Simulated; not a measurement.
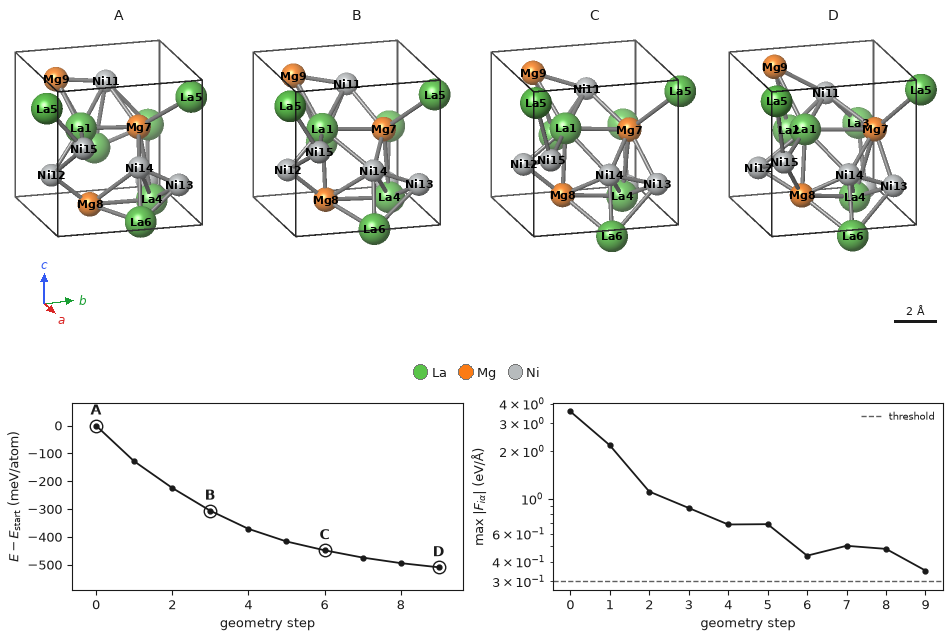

Frames of a relaxation of an amorphous cell of composition La2MgNi2 (coarse preliminary run), marked on the history of the run. The picture is a ball-and-stick view of the cell of the calculation, seen slightly off an axis.

Level of theory: DFT PBE, scalar-relativistic, plane waves, PAW. Settings: plane-wave cutoff 420 eV; k-point mesh 1 × 1 × 1; occupations gaussian; smearing width 0.1 eV; no spin polarisation; atoms relaxed in a fixed cell; force threshold 0.3 eV/Å; at most 10 steps.

### Describe the path.

The relaxation stopped without meeting its thresholds, so the last structure isn't shown to be converged. It used up its limit of 10 steps. The atom that moves furthest is a La atom (1.26 Å along [−2 −3 3]). Largest moves by element: La 1.26 Å, Mg 1.17 Å, Ni 1.06 Å. The cell stays as it was. Some distances before and after: La–Mg 3.124 → 4.909 Å, Mg–Ni 4.552 → 2.796 Å, La–Ni 3.299 → 4.838 Å, Mg–Ni 4.159 → 2.686 Å. New near contacts form, among them: La–Mg (3.73 → 3.06 Å), La–Ni (3.33 → 2.74 Å), Mg–Ni (3.31 → 2.56 Å), Ni–Ni (3.28 → 2.38 Å). Near contacts open, among them: La–La (3.01 → 4.14 Å). Among the angles between lasting bonds that change: La–Mg–Ni 118.4° → 166.3°, Mg–La–Ni 63.1° → 102.4°, Mg–La–Ni 95.9° → 134.7°. The energy falls by 509 meV per atom in 9 geometry steps. Largest force component: 3.6 eV/Å at the start, 0.35 eV/Å at the end. From step 0 to 3: a La atom moves most (0.57 Å), energy −306 meV per atom. From step 3 to 6: a Ni atom moves most (0.55 Å), energy −142 meV per atom. From step 6 to 9: a Ni atom moves most (0.51 Å), energy −61.1 meV per atom.

| step | E − E(0), meV/atom | largest force component, eV/Å |
| --- | --- | --- |
| 0 | 0.00 | 3.5757 |
| 1 | -127.94 | 2.1848 |
| 2 | -223.69 | 1.1124 |
| 3 | -305.68 | 0.8756 |
| 4 | -370.65 | 0.6884 |
| 5 | -416.03 | 0.6916 |
| 6 | -447.73 | 0.4369 |
| 7 | -473.88 | 0.5045 |
| 8 | -493.80 | 0.4823 |
| 9 | -508.85 | 0.3516 |

Limits of the set-up: the k-point mesh may be coarse for a cell with partly filled bands; the periodic images lie only 7.2 Å apart, so the values are limited by the cell's size; an element that often carries a moment was run without spin polarisation.

Cost: the PBE relaxation behind this (15 atoms in its input) lasted 13 s of wall time on 8 threads of Arm Neoverse V1, with a peak memory of 0.54 GiB. The command was `dft run input.yaml --threads 8 --pin off --max-ram 14336MiB --backend cpu --events-out ev --progress --plain --runs-dir out`. The host was shared, so the time is rough. The program was a development build.
